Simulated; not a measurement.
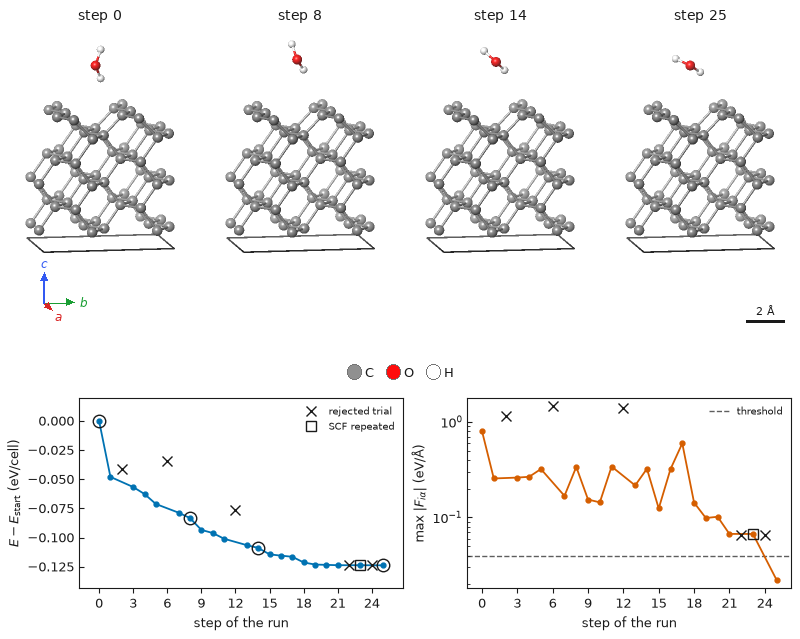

Frames of a constrained relaxation of a slab of composition H2C48O (cut from the Fd-3m phase), marked on the history of the run. Style: ball-and-stick. Shown: the cell of the calculation, outlined in the plane, without the vacuum (origin shifted), slightly off an axis.

Case: 1 H2O a cell, upright, over a hollow C-C-C site. The slab is the (1 1 0) face of C with H2O on it. 24 atoms are held fixed.

All numbers below come from DFT PBE+D3(BJ), scalar-relativistic, plane waves, PAW. (plane-wave cutoff 420 eV; k-point mesh 3 × 2 × 1; occupations gaussian; smearing width 0.05 eV; no spin polarisation; dipole correction; atoms relaxed in a fixed cell; force threshold 0.04 eV/Å; at most 100 steps)

### What happens along the run?

The energy falls by 0.124 eV per cell of the calculation in 19 accepted moves (25 points after the start). The largest force component left free by the constraints goes from 0.8 to 0.022 eV/Å. The line search rejected the trial steps at points 2, 6, 12, 22, 24 of the run, counted from 0. 1 step only repeated the SCF at the same geometry. The atom that moves furthest is an H atom (1.57 Å at 68° to the normal (−c side)). By element the largest moves are H 1.57 Å, O 0.67 Å, C 0.02 Å. The cell doesn't change. Among the contacts that change: H–O 0.990 → 0.971 Å, C–C 1.479 → 1.489 Å, C–C 1.593 → 1.599 Å. From step 0 to 8: an H atom moves most (0.59 Å), energy −83.3 meV per cell of the calculation. From step 8 to 14: an H atom moves most (0.59 Å), energy −25.6 meV per cell of the calculation. From step 14 to 25: an H atom moves most (0.66 Å), energy −14.9 meV per cell of the calculation.

Limits of the set-up: the k-point mesh may be coarse for a cell with partly filled bands; the periodic images lie only 5.0 Å apart, so the values are limited by the cell's size.

Cost: a run of the PBE+D3(BJ) relaxation behind this (51 atoms in its input) needed 10 min of wall time on 4 threads of Arm Neoverse V2, with a peak memory of 2.2 GiB. The command was `dft run input.yaml --threads 4 --pin off --max-ram 10240MiB --backend cpu --events-out ev --progress --plain --runs-dir out`. The host was shared with other jobs. The program was a development build.
